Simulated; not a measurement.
A periodic structure is given below.

```
CELL_PARAMETERS angstrom
5.36500 0.00000 0.00000
0.00000 5.36500 0.00000
0.00000 0.00000 5.36500
ATOMIC_POSITIONS crystal
Co 0.00000 0.00000 0.00000
Si 0.25000 0.75000 0.75000
Si 0.25000 0.25000 0.75000
Co 0.00000 0.50000 0.50000
Si 0.25000 0.25000 0.25000
Si 0.25000 0.75000 0.25000
Co 0.50000 0.00000 0.50000
Si 0.75000 0.75000 0.25000
Si 0.75000 0.25000 0.25000
Co 0.50000 0.50000 0.00000
Si 0.75000 0.25000 0.75000
Si 0.75000 0.75000 0.75000
```

> Describe what this structure looks like.

The solid is CoSi2. The structure has Fm-3m (No. 225) symmetry and a face-centred cubic lattice. The prototype is fluorite (CaF₂ type). Counting shared atoms by their share gives 4 Co, 8 Si, or 12 atoms. The neighbours of Co are eight Si in a cubic arrangement at 2.32 Å. Each Si is bonded to four Co in a tetrahedral arrangement at 2.32 Å. The bonds build a three-dimensional framework.

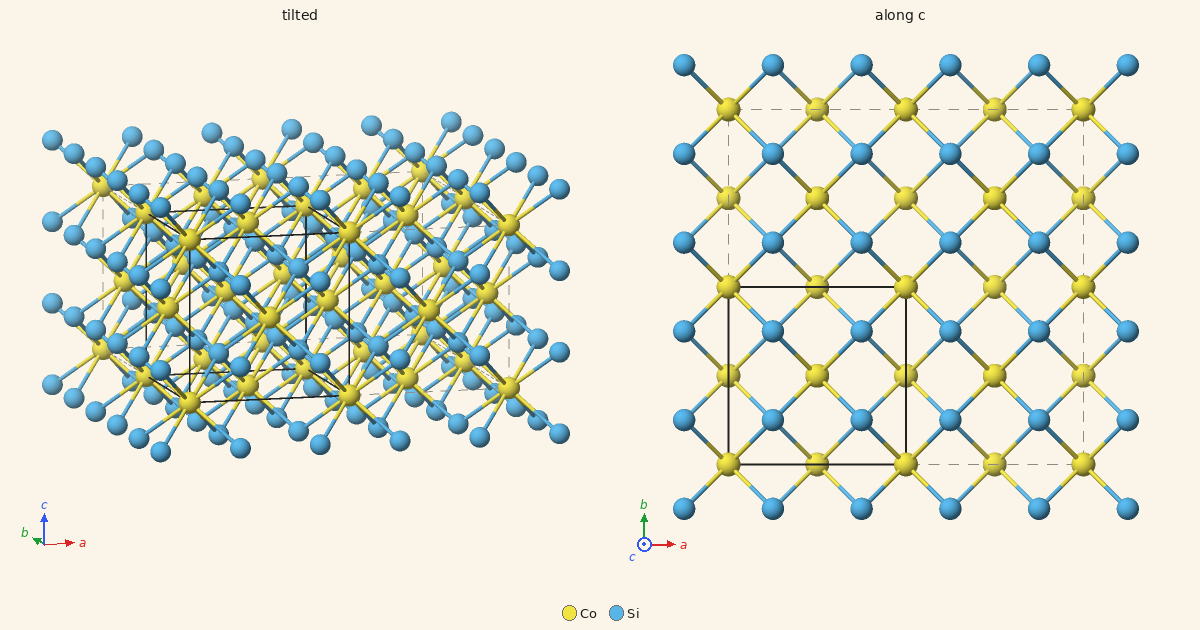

Structure drawing (ball-and-stick), viewed slightly off an axis and along the c axis. Solid lines give the conventional unit cell, repeated here 2×2×1 times. Some neighbours outside the box are added. Colours: cobalt yellow, silicon blue.

The initial geometry was a structure as deposited in the Crystallography Open Database. Earlier steps of the study may have refined or changed the cell and positions. A calculation with the program used it as input.

A run of the PBE single point behind this (3 atoms in its input) took 3.2 s (wall time) on one thread of Intel Xeon Platinum 8488C (Sapphire Rapids), with a peak memory of 0.35 GiB. Launch command: `dft run input.yaml --threads 1 --pin off --max-ram 2560MiB --backend cpu --events-out ev --progress --plain --runs-dir out`. The host was shared, so the time is rough. The program was a development build.
